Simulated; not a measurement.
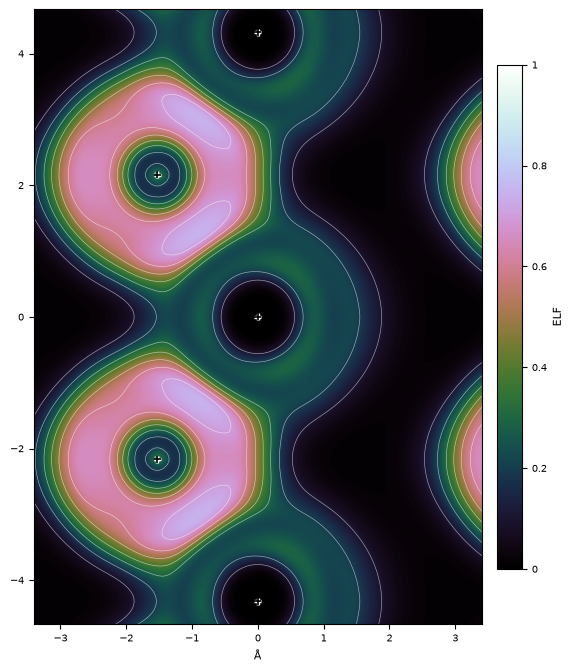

The electron localisation function on a plane through atoms (crosses mark nuclei in the plane).

All numbers below come from DFT PBE+D3(BJ), scalar-relativistic, plane waves, PAW.

Candidates:
A. InAs, a = 6.11 Å, b = 6.11 Å, c = 6.11 Å, α = 90.00°, β = 90.00°, γ = 90.00°. Space group F-43m.
B. InSe, a = 11.89 Å, b = 4.14 Å, c = 4.50 Å, α = 90.00°, β = 110.79°, γ = 90.00°. Space group C2/m.

Which candidate gave the map?

Candidate A: InAs on the (101) plane of the conventional cell, which holds In and As. In–As (2.65 Å): the ELF peaks at about 0.75 between the atoms.

Time and hardware: of two timed runs behind this (PBE+D3(BJ) cell relaxation), the shorter took 4.5 s of wall time and the longer 5.2 min, on 1 to 8 threads of Intel Xeon 6975P-C (Granite Rapids) or Intel Xeon at 2.5 GHz (Skylake/Cascade Lake). Shared hosts; development build.
